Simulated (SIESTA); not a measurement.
## CdO: 7 runs along one coordinate

System: CdO (2 atoms in the cell).
Method: Kohn-Sham DFT of a periodic cell, PBE, PseudoDojo 0.4 standard, converted to PSML, no spin polarisation (SIESTA 5.4.2).

The 7 runs differ only in the geometry, by an even scaling of the cell at fixed fractional positions. The structure derives from an entry of the Crystallography Open Database.

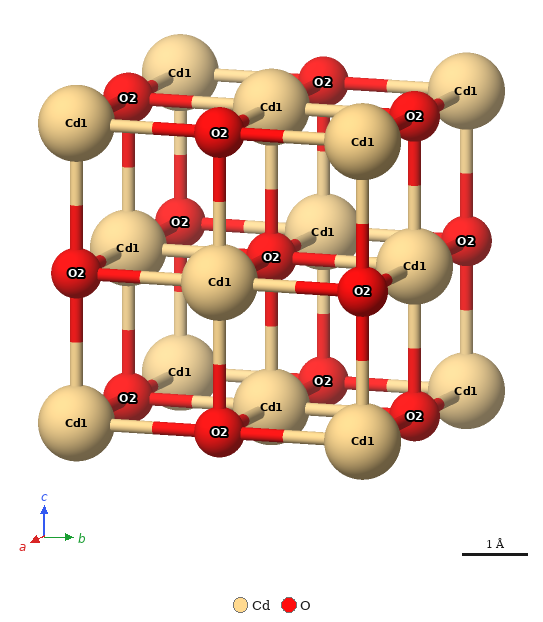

Figure 1. The structure of run 4 (ball-and-stick view of the cell 4 times as large as that of the calculation, set on its symmetry axes, seen slightly off an axis; atoms are numbered from 1 in the order of the input). An atom can appear more than once, as a periodic image.

### Input of run 4
```
SystemName                      Monteponite
SystemLabel                     CdO
NumberOfSpecies                 2
NumberOfAtoms                   2
%block ChemicalSpeciesLabel
  1  48 Cd
  2   8 O
%endblock ChemicalSpeciesLabel

LatticeConstant                 1.0 Ang
%block LatticeVectors
     0.0000000000     2.3495000000     2.3495000000
     2.3495000000     0.0000000000     2.3495000000
     2.3495000000     2.3495000000     0.0000000000
%endblock LatticeVectors
AtomicCoordinatesFormat         Ang
%block AtomicCoordinatesAndAtomicSpecies
     0.0000000000     0.0000000000     0.0000000000  1
     2.3495000000     2.3495000000     2.3495000000  2
%endblock AtomicCoordinatesAndAtomicSpecies

%block kgrid.MonkhorstPack
   10   0   0  0.0
    0  10   0  0.0
    0   0  10  0.0
%endblock kgrid.MonkhorstPack
XC.Functional                   GGA
XC.Authors                      PBE
PAO.BasisSize                   DZP
PAO.EnergyShift                 0.003 Ry
Mesh.Cutoff                     800 Ry
OccupationFunction              FD
ElectronicTemperature           0.05 eV
MaxSCFIterations                120
SCF.MustConverge                false
SCF.Mixer.Method                Pulay
SCF.Mixer.Weight                0.25
SCF.Mixer.History               8
SCF.DM.Tolerance                5.0e-05
SCF.H.Tolerance                 1.0e-03 eV
WriteForces                     true
Charge.Mulliken                 end
%block PAO.Basis
  Cd 5
  n=4 0 2
    2.625 0.000
  n=5 0 2
    7.565 0.000
  n=4 1 2
    2.973 0.000
  n=5 1 1
    7.565
  n=4 2 2
    4.575 0.000
%endblock PAO.Basis
```

Command:
```bash
siesta CdO.fdf > CdO.out 2>&1
```

Run 5 differs from it as follows:
```diff
-     0.0000000000     2.3495000000     2.3495000000
-     2.3495000000     0.0000000000     2.3495000000
-     2.3495000000     2.3495000000     0.0000000000
+     0.0000000000     2.3650600561     2.3650600561
+     2.3650600561     0.0000000000     2.3650600561
+     2.3650600561     2.3650600561     0.0000000000
-     2.3495000000     2.3495000000     2.3495000000  2
+     2.3650600561     2.3650600561     2.3650600561  2
```

### Results, with one run withheld

```csv
run,volume per atom (Å³),"free energy per atom, from the lowest run given (meV)",pressure (GPa)
1,12.191,72.53,18.49
2,12.451,46.17,14.21
3,12.710,26.30,10.35
4,12.970,12.44,6.87
5,13.229,?,?
6,13.488,0.00,0.93
7,13.748,0.55,−1.60
```

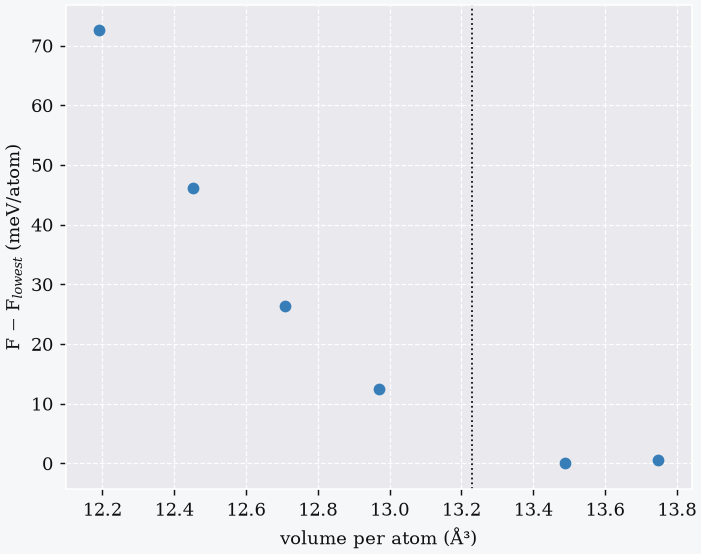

Figure 2. Free energy per atom of the runs given; the dotted line marks run 5.

What should run 5 give?

A cubic polynomial in V^(−2/3) (the Birch–Murnaghan form), fitted to the 6 runs given, misses them by at most 0.06 meV per atom. With x = V^(−2/3) − 0.18174 Å⁻², it reads F = 15.274 + 5122.3 x + 4.2378e+05 x² + 3.2256e+05 x³ (meV per atom). At run 5 it gives 3.81 meV per atom, and the run itself gives 3.80. The slope of the fit gives a pressure −dF/dV of 3.78 GPa there, and the run prints 3.85 GPa. The two needn't agree exactly: the fit is approximate, and the printed stress carries an error of its own. The fit has its minimum at 13.584 Å³ per atom, where V d²F/dV² gives 135 GPa: the bulk modulus at this level, since symmetry fixes the shape and the positions.

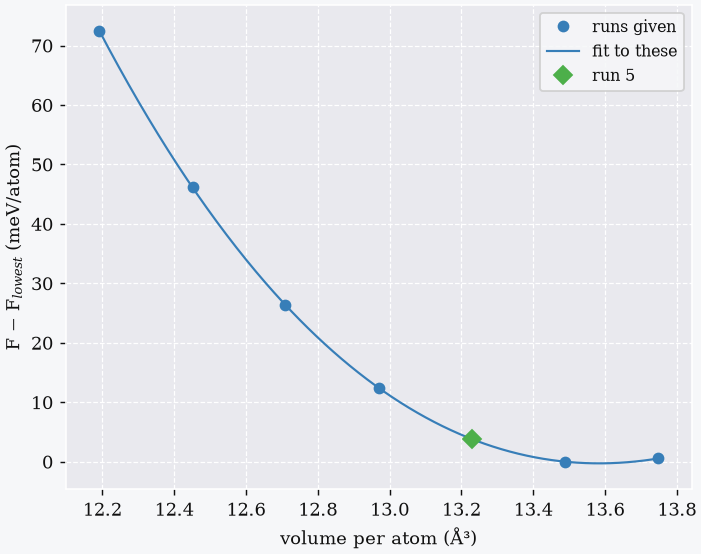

Figure 3. The fit and the withheld run.

### Some lines of the output (run 5)
```
[...]
outcell: Cell volume (Ang**3)        :     26.4580
stepf: Fermi-Dirac step function
siesta: Etot    =     -5215.859279
siesta: FreeEng =     -5215.859290
        iscf     Eharris(eV)        E_KS(eV)     FreeEng(eV)     dDmax    Ef(eV) dHmax(eV)
siesta: E_KS(eV) =            -5220.4228
siesta: E_KS - E_eggbox =     -5220.4228
siesta: Etot    =     -5220.422761
siesta: FreeEng =     -5220.423307
siesta:         Fermi =      -5.100425
siesta: Cell volume =         26.457970 Ang**3
    Orbital volume contribution        =           1.189231 eV
```

Notes: Points of doubt noted for this run: mulliken charges mean little with such far-reaching orbitals. With a small basis of atomic orbitals these values can differ much from converged plane-wave results.

Timing: 7 timed runs behind this (PBE single point; inputs of 2 atoms) took 25 to 33 s of wall time each (median 32 s), on one thread of Arm Neoverse V1. Launch command of the longest: `siesta < CdO.fdf > CdO.out 2>&1`. The hosts were shared with other jobs, which can slow a run.
